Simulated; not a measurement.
# Calculations on CaHI and related structures

## 1. Relaxation

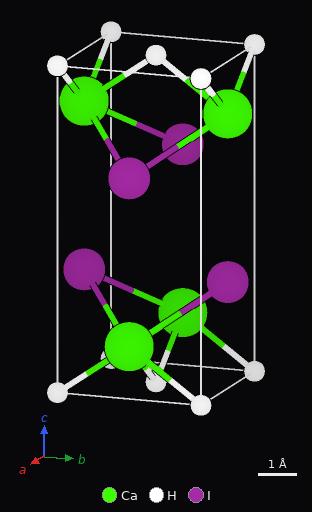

This is the input geometry for a relaxation of solid CaHI (set up in P4/nmm) (coarse preliminary run). A ball-and-stick model of the cell of the calculation, seen slightly off an axis.

All numbers below come from an electronic-structure code, DFT PBEsol, scalar-relativistic, plane waves, PAW.

Input file:
```yaml
crystal:
  lattice:
    - [4.071, 0.0, 0.0]
    - [0.0, 4.071, 0.0]
    - [0.0, 0.0, 8.941]
  atoms:
    - { symbol: Ca, position: [0.0, 0.5, 0.16] }
    - { symbol: Ca, position: [0.5, 0.0, 0.84] }
    - { symbol: H, position: [0.0, 0.0, 0.0] }
    - { symbol: H, position: [0.5, 0.5, 0.0] }
    - { symbol: I, position: [0.0, 0.5, 0.675] }
    - { symbol: I, position: [0.5, 0.0, 0.325] }
basis:
  ecutwfc: 420
kpoints:
  mp_grid: { grid: [6, 6, 2] }
hamiltonian:
  xc: pbesol
scf:
  occupations: { method: gaussian, width: 0.1 }
output:
  forces: true
  stress: true
  eigenvalues: true
relax:
  adjacent_minimum: "off"
  f_tol: 0.05
  max_steps: 80
  cell: { stress_tol: 0.5 }
```

Command:
```bash
dft run input.yaml --threads 4 --pin off --max-ram 9216MiB --backend cpu --events-out ev --progress --plain --runs-dir out
```

Predict the outcome.

Over 3 accepted moves (5 points after the start) the energy falls by 0.290 eV per cell of the calculation. The largest force component goes from 0.85 to 0.0045 eV/Å. The pressure goes from −2.77 to −0.20 GPa. At 2 points the geometry stayed and the basis and grid were re-selected for the new cell (energy shift of 1.7 meV per cell of the calculation at most each time). The largest moves relative to the cell, 0.22 Å, are those of Ca1 and Ca2. Ca2 goes along +c. By element the largest moves are Ca 0.22 Å, I 0.12 Å. H stays in place. The drawn cell changes as follows: a = b 4.071 → 3.981 Å (−2.2 %), c 8.941 → 8.804 Å (−1.5 %); the volume changes by −5.9 %. Some distances before and after: Ca1–I5 4.336 → 3.934 Å, Ca1–H3 2.488 → 2.320 Å, Ca1–I6 3.235 → 3.214 Å. Bond angles that change, for instance: Ca1–H3–Ca1 109.8° → 118.2°, Ca1–H3–Ca2 109.3° → 105.3°, Ca1–I6–Ca1 125.7° → 122.3°. The space group stays P4/nmm (No. 129).

The end point in the same view:

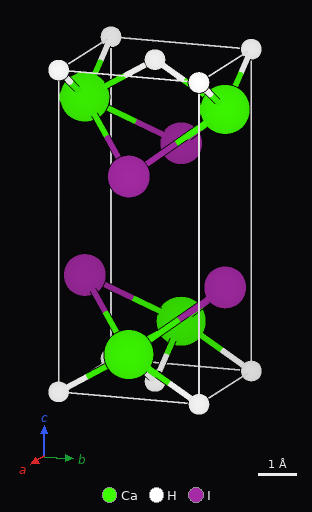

## 2. Relaxation

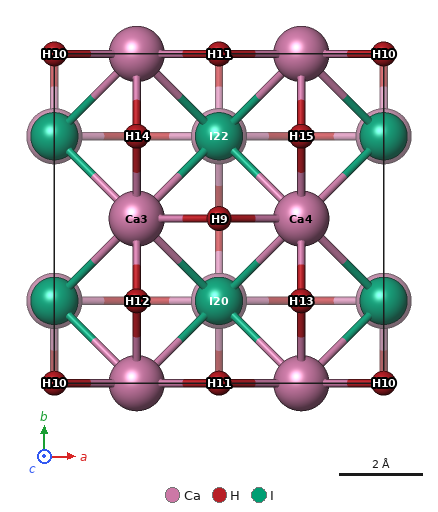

A defect cell of composition Ca₈H₇I₈, before the relaxation. Style: ball-and-stick. Shown: the cell of the calculation, along the c axis.

Case: H vacancy, atoms relaxed.

All numbers below come from DFT PBEsol, scalar-relativistic, plane waves, PAW.

Input file:
```yaml
crystal:
  lattice:
    - [0.0, 7.9405664202, 0.0]
    - [7.9405664202, 0.0, 0.0]
    - [0.0, 0.0, -8.7786577426]
  atoms:
    - { symbol: Ca, position: [0.25, 0.0, 0.8641282909] }
    - { symbol: Ca, position: [0.75, 0.0, 0.8641282909] }
    - { symbol: Ca, position: [0.25, 0.5, 0.8641282909] }
    - { symbol: Ca, position: [0.75, 0.5, 0.8641282909] }
    - { symbol: Ca, position: [0.5, 0.25, 0.1358717091] }
    - { symbol: Ca, position: [0.0, 0.25, 0.1358717091] }
    - { symbol: Ca, position: [0.5, 0.75, 0.1358717091] }
    - { symbol: Ca, position: [0.0, 0.75, 0.1358717091] }
    - { symbol: H, position: [0.5, 0.5, 0.0] }
    - { symbol: H, position: [0.0, 0.0, 0.0] }
    - { symbol: H, position: [0.5, 0.0, 0.0] }
    - { symbol: H, position: [0.25, 0.25, 1.0] }
    - { symbol: H, position: [0.75, 0.25, 1.0] }
    - { symbol: H, position: [0.25, 0.75, 1.0] }
    - { symbol: H, position: [0.75, 0.75, 1.0] }
    - { symbol: I, position: [0.25, 0.0, 0.3126394074] }
    - { symbol: I, position: [0.75, 0.0, 0.3126394074] }
    - { symbol: I, position: [0.25, 0.5, 0.3126394074] }
    - { symbol: I, position: [0.75, 0.5, 0.3126394074] }
    - { symbol: I, position: [0.5, 0.25, 0.6873605926] }
    - { symbol: I, position: [0.0, 0.25, 0.6873605926] }
    - { symbol: I, position: [0.5, 0.75, 0.6873605926] }
    - { symbol: I, position: [0.0, 0.75, 0.6873605926] }
basis:
  ecutwfc: 420
kpoints:
  mp_grid: { grid: [4, 4, 2] }
hamiltonian:
  xc: pbesol
scf:
  occupations: { method: gaussian, width: 0.05 }
output:
  forces: true
  stress: true
  eigenvalues: true
relax:
  adjacent_minimum: "off"
  f_tol: 0.02
  max_steps: 50
```

Launched with:
```bash
dft run input.yaml --threads 4 --pin off --max-ram 9216MiB --backend cpu --events-out ev --progress --plain --runs-dir out
```

### What does the optimiser find from here?

After 2 accepted moves (3 points after the start) the energy has fallen by 35.5 meV per cell of the calculation. The largest force component goes from 0.26 to 0.0072 eV/Å. The line search rejected the trial step at point 1 of the run, counted from 0. The largest moves, 0.057 Å, are those of Ca3, Ca4, Ca6 and Ca8. Ca4 goes along [−3 0 −2]. Largest moves by element: Ca 0.057 Å, I 0.025 Å, H 0.007 Å. The cell doesn't change. Among the contacts that change: Ca3–I20 3.208 → 3.183 Å, Ca3–H9 2.316 → 2.294 Å, Ca1–I16 3.937 → 3.956 Å, Ca3–I18 3.937 → 3.954 Å. Bond angles that change, for instance: Ca4–H15–Ca8 105.4° → 108.3°, Ca3–H9–Ca4 118.0° → 115.5°, Ca3–I23–Ca4 76.5° → 78.6°.

After the run, drawn alike:

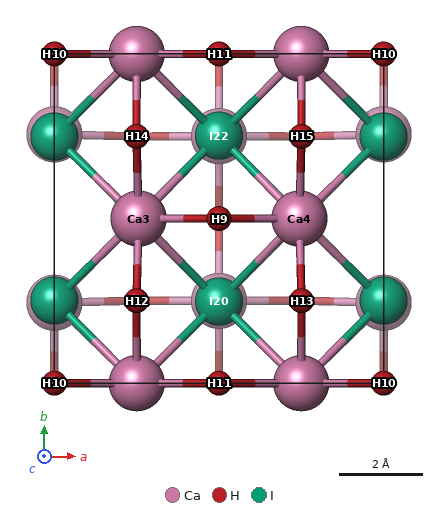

Limits of the set-up: the cell has an odd number of electrons but was run without spin polarisation; the periodic images lie only 7.9 Å apart, so the values are limited by the cell's size.

## 3. Vacancy jump

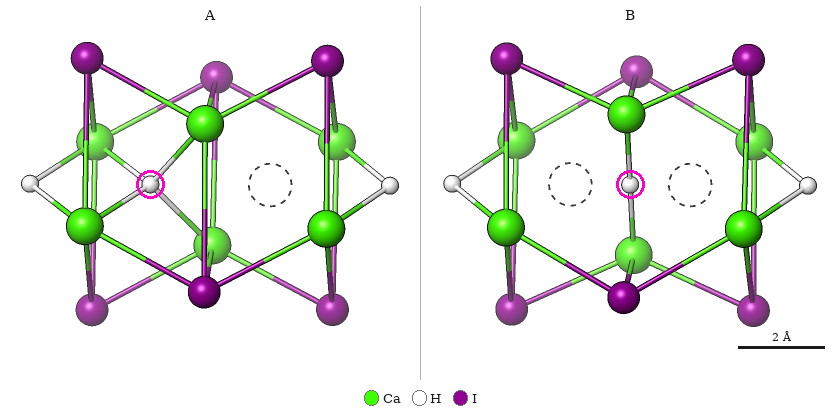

A vacancy jump of hydrogen in CaHI (P4/nmm phase), in a neutral cell with 23 atoms, whose images lie 7.9 Å apart. One frame is the relaxed vacancy; in the other the neighbouring H atom (ringed) was set half-way along its jump of 2.81 Å and all atoms were relaxed in the symmetry of that start. Dashed circles mark empty sites. The picture is a ball-and-stick view of the slice 3.8 Å thick through the jump, out to 4.6 Å from its middle, seen across the jump.

The calculation used an electronic-structure code, DFT PBEsol, scalar-relativistic, plane waves, PAW. Set-up: plane-wave cutoff 420 eV; k-point mesh 4 × 4 × 2; occupations gaussian; smearing width 0.05 eV; no spin polarisation; atoms relaxed in a fixed cell; force threshold 0.02 eV/Å.

**Which frame is the half-way one, and how far apart are the two in energy?**

Frame B is the half-way start after relaxation. It lies 0.78 eV above the relaxed vacancy. The atom stays half-way, on the straight line. The symmetry of the start was kept and can hold it there, so for a path with one hump at the middle this is the barrier or an upper bound to it. There it has 2 Ca as nearest neighbours, the closest at 2.08 Å. Both cells are metallic on the mesh.

Limits of the set-up: the cell has an odd number of electrons but was run without spin polarisation; the periodic images lie only 7.9 Å apart, so the values are limited by the cell's size.

Wall times, where recorded: PBEsol cell relaxation (6 atoms), 12 s; PBEsol relaxation (2 runs, 23 atoms), 2.5 to 2.7 min each. They ran on 4 threads of Arm Neoverse V1. The times give a sense of scale, and aren't a controlled comparison. The hosts were shared, so the times are rough. The program was a development build.
